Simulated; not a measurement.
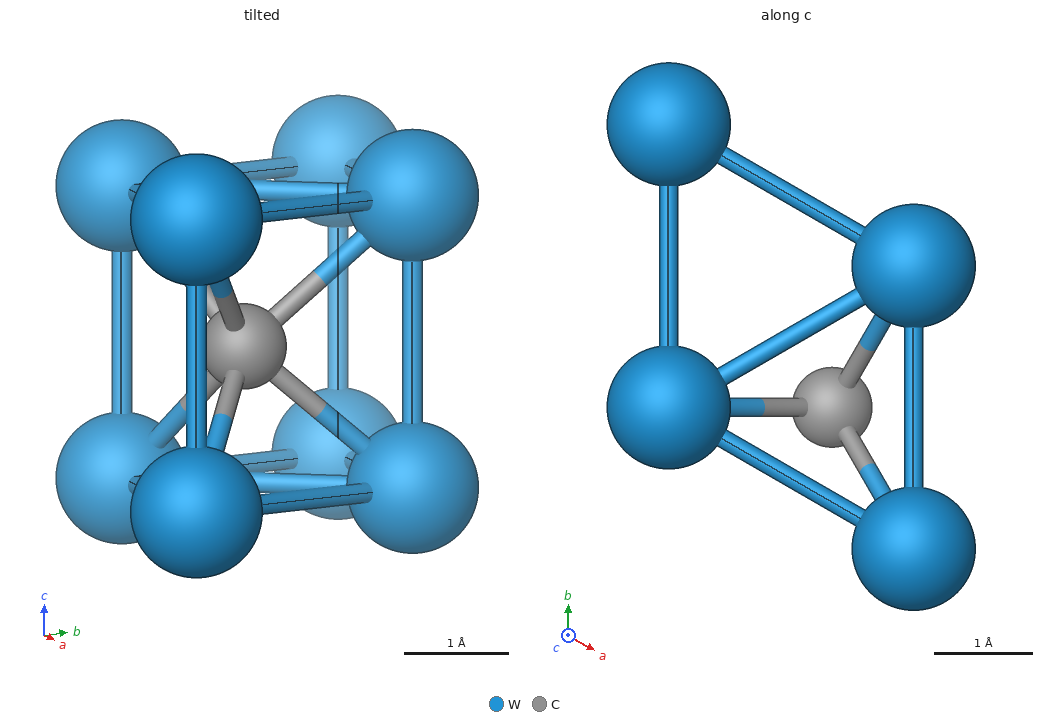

Crystal structure, ball-and-stick style, seen slightly off an axis and along the c axis. The wireframe shows the conventional unit cell. Cell: a = 2.91 Å, b = 2.91 Å, c = 2.84 Å, α = 90.00°, β = 90.00°, γ = 120.00°.

Starting structure: a measured structure from the Crystallography Open Database. Earlier steps of the study, as a rule a relaxation of our own, may have changed the cell and positions, so they can lie some per cent off the listed ones. It went into a calculation with the program.

Q: Characterise what is shown.

A: The material is WC. Its lattice is primitive hexagonal, its space group P-6m2 (No. 187). Type of structure: tungsten carbide (WC) type. With Z = 1, the cell contains 1 W, 1 C. W is linked to eight W and six C (about 2.8 to 2.9 Å to W, 2.2 Å to C). C bonds to six W in a trigonal prismatic arrangement at about 2.2 Å. The bonds build a three-dimensional framework.

Electronic-structure method: unnamed code, DFT r2SCAN, scalar-relativistic, plane waves, PAW. Parameters: 500 eV cutoff, k-mesh 14×14×12, Gaussian smearing of 0.05 eV, no spin polarisation.

Q: Predict the gap.

A: A metal: bands cross the Fermi level.

Q: How are the electrons shared out in a Bader analysis?

A: W +1.48 e; C -1.48 e.

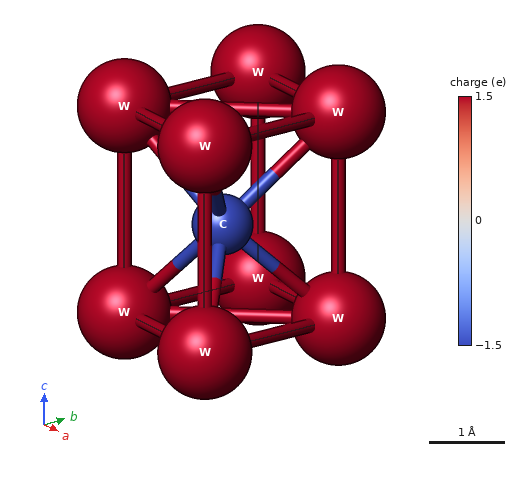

The atoms coloured by those charges. The run's cell of 2 atoms is drawn.

Q: Has the structure come to rest?

A: Yes. All forces vanish to within 0.01 eV/Å. The pressure is 0.0 GPa, close to zero.

Cost: the r2SCAN single point behind this (2 atoms in its input) took 17 s of wall time on 4 threads of Arm Neoverse V1, with a peak memory of 0.47 GiB. Launch command: `dft run input.yaml --threads 4 --pin off --max-ram 7168MiB --backend cpu --events-out ev --progress --plain --runs-dir out`. The host was shared with other jobs. The program was a development build.
